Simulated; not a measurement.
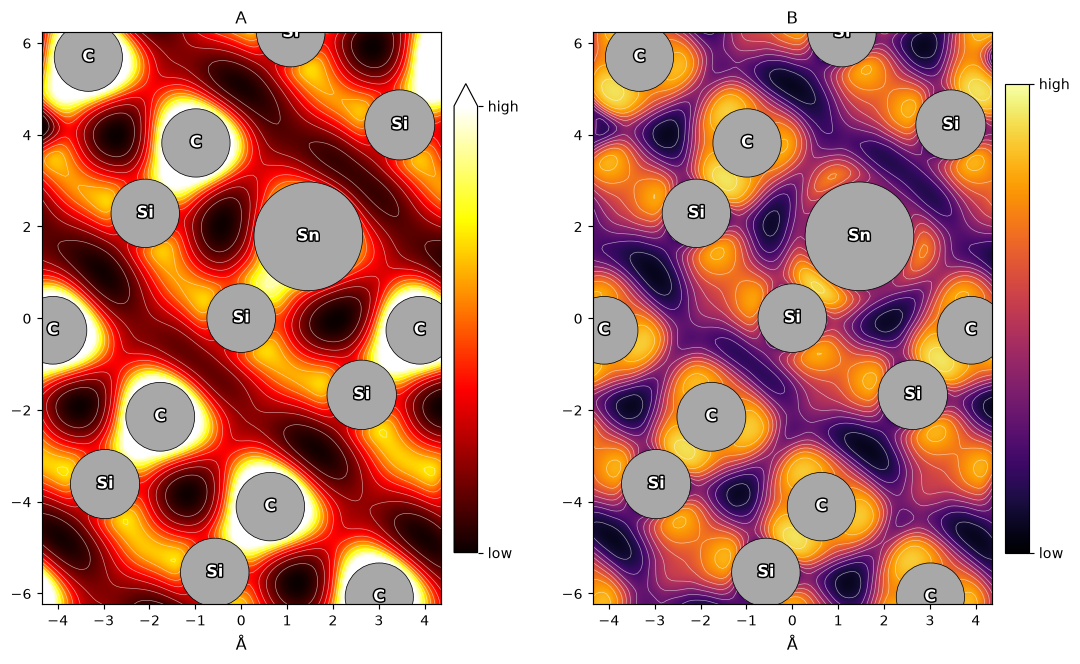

Si$_{24}$SnC$_{23}$ (cell charge −1, with a compensating background) (cell with a defect): 2 fields on the (011̄) plane of the calculation cell, with unlabelled colour scales. Grey discs cover the atomic cores.

The program warned that a starting moment wasn't kept; spin-polarised, but the moments vanished.

Computed with DFT PBE, scalar-relativistic, plane waves, PAW.

```
Si Sn C
1.0
     3.09194    5.35539    5.07429
    -6.18387    0.00000    5.07429
     3.09194   -5.35539    5.07429
Si Sn C
24 1 23
Direct
  0.30730 0.64063 0.47396
  0.66519 0.99852 0.83186
  0.50261 0.83357 0.17218
  0.50024 0.33885 0.66927
  0.33282 0.16867 0.00367
  0.66513 0.49880 0.33161
  0.00552 0.83594 0.66690
  0.83700 0.66615 0.00201
  0.16494 0.99846 0.33213
  0.83534 0.17033 0.49948
  0.16547 0.49828 0.83180
  0.99981 0.33314 0.16648
  0.50967 0.64065 0.88004
  0.83693 0.00189 0.16044
  0.71337 0.84301 0.47398
  0.66856 0.32710 0.00359
  0.49965 0.16692 0.33595
  0.83358 0.50261 0.66632
  0.16928 0.83299 0.00025
  0.99817 0.66453 0.32557
  0.30731 0.04670 0.67634
  0.99377 0.17026 0.83522
  0.33120 0.49223 0.16483
  0.15890 0.33150 0.49786
  0.45881 0.79214 0.62548
  0.79057 0.12390 0.95724
  0.63119 0.96575 0.28337
  0.63242 0.45003 0.79786
  0.45909 0.28850 0.12772
  0.79890 0.61800 0.45157
  0.11670 0.96452 0.79908
  0.96105 0.79242 0.12184
  0.28491 0.13223 0.45133
  0.95517 0.29438 0.62576
  0.28466 0.61824 0.96556
  0.12457 0.45790 0.29124
  0.28491 0.44714 0.62389
  0.63114 0.79206 0.97030
  0.45722 0.61824 0.28047
  0.45873 0.13697 0.79781
  0.29395 0.95753 0.12540
  0.62419 0.29206 0.46061
  0.95873 0.62728 0.79086
  0.79212 0.45683 0.12498
  0.11380 0.79055 0.45158
  0.80363 0.96448 0.62539
  0.12350 0.29165 0.95878
  0.95831 0.12545 0.29016
```

> Which field does each panel show? The fields are: electron localisation function and valence pseudo-density.

Panel A: valence pseudo-density. Panel B: electron localisation function. From the grid: Si–Sn (2.31 Å): the density is about 0.7 e/Å³ at the midpoint; the ELF peaks at about 0.90 in the valence shell of Si, 0.9 Å from its nucleus, and is about 0.70 at the midpoint. Si–C (1.88 Å): ρ is about 0.89 e/Å³ halfway; the ELF peaks at about 0.95 between the atoms: a shared electron pair.

Time and hardware: a run of the PBE relaxation behind this (48 atoms in its input) needed 80 s on 4 threads of Arm Neoverse V1, with a peak memory of 1.7 GiB. Command: `dft run input.yaml --threads 4 --pin off --max-ram 6144MiB --backend cpu --events-out ev --progress --plain --runs-dir out`. The host was shared with other jobs. The program was a development build.
